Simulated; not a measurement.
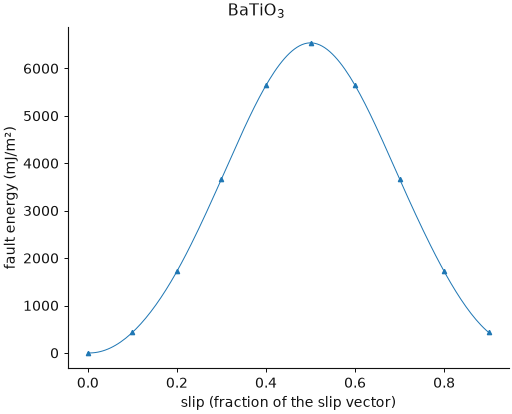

The picture above shows the fault energy against slip for BaTiO₃, space group Pm-3m (No. 221).

Structure:
```xyz
15
Lattice="0.0000 -4.0192 0.0000 0.0000 0.0000 -4.0193 12.0577 0.0000 0.0000" Properties=species:S:1:pos:R:3 pbc="T T T"
Ba   11.0527    0.0000    0.0000
Ba    3.0142    0.0000    0.0000
Ba    7.0335    0.0000    0.0000
Ti    1.0046   -2.0096   -2.0096
Ti    5.0238   -2.0096   -2.0096
Ti    9.0431   -2.0096   -2.0096
O     1.0046   -2.0096   -4.0193
O     5.0238   -2.0096   -4.0193
O     9.0431   -2.0096   -4.0193
O     1.0046   -4.0192   -2.0096
O     5.0238   -4.0192   -2.0096
O     9.0431   -4.0192   -2.0096
O     3.0142   -2.0096   -2.0096
O     7.0335   -2.0096   -2.0096
O    11.0527   -2.0096   -2.0096
```

How it was computed, with an electronic-structure code: rigid slide of a crystal across a plane by tilting cell vector c, one fault a cell, unrelaxed, by plane-wave density functional theory with PAW datasets, free energies less that of the undisturbed cell; scalar-relativistic. Level: PBE, no spin polarisation.

```
          setting                                       value
      wave cutoff                                      420 eV
           k mesh                                       7×7×3
      occupations                                    Gaussian
   smearing width                                     0.05 eV
          k shift                      (0, 0, 0) (mesh steps)
            start                                     relaxed
height of the cut               0 (fraction of cell vector c)
      slip vector  (1, 0) (multiples of cell vectors a and b)
```

The points at slip 0.6, 0.7, 0.8 and 0.9 follow from computed ones by symmetry.

From this curve and the settings, what does the calculation give for the shear traction and gap on the k mesh at the same points?

The shear traction goes from 0 GPa at slip 0.0 to −22 GPa at 0.9, not monotonically, with a high of 52 GPa at 0.3 and a low of −52 GPa at 0.7. The gap on the k mesh is zero at slip 0.5 and open elsewhere, at most 1.835 eV at 0.0.

```tsv
slip (fraction of the slip vector)	shear traction (GPa)	gap on the k mesh (eV)
0.0	0	1.835
0.1	22	1.664
0.2	42	1.201
0.3	52	0.636
0.4	41	0.137
0.5	0	0.000
0.6	-41	0.137
0.7	-52	0.636
0.8	-42	1.201
0.9	-22	1.664
```

Keep in mind: gap closes along the scan on a mesh chosen for the insulator; no spin polarisation, a magnetic state may lie lower; odd k mesh can miss points on the zone edge.

Run times: 6 of the runs behind this (PBE single point; inputs of 15 atoms) needed 18 to 36 s of wall time each (median 31 s), on 2 threads of Arm Neoverse V2. Launch command: `dft run input.yaml --threads 2 --pin off --max-ram 5120MiB --backend cpu --events-out ev --progress --plain --runs-dir out`. The hosts were shared, and the program was a development build.
